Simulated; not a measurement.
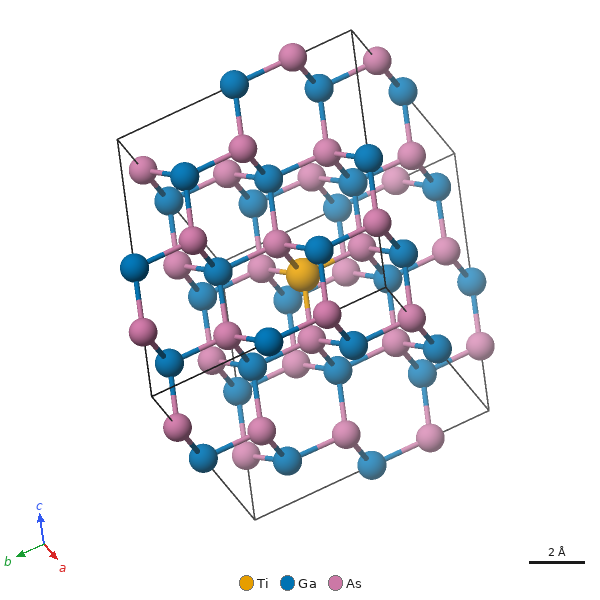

The crystal in a ball-and-stick representation, seen from a general direction. Lines trace the edges of the supercell. The host is GaAs, in a cell of 32 sites, and the cell carries a charge of +1.

Describe the defect.

Answer. Titanium on a gallium site (a substitutional impurity). It is bonded to four As in a tetrahedral arrangement at about 2.5 Å.

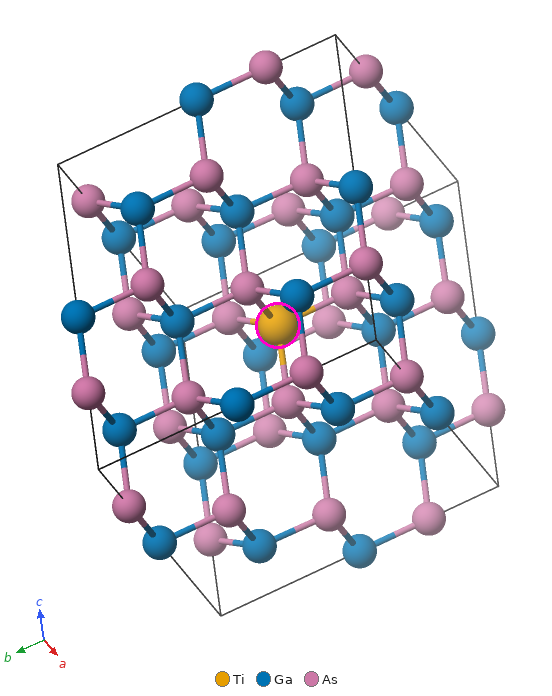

The same cell with a ring at the defect's site.

The atoms were relaxed in the host's cell with the program, DFT PBEsol, scalar-relativistic, plane waves, PAW.

Run time: the PBEsol relaxation behind this (32 atoms in its input) took 41 s of wall time on 8 threads of Arm Neoverse V1, with a peak memory of 2.3 GiB. The machine was shared, and the program was a development build.
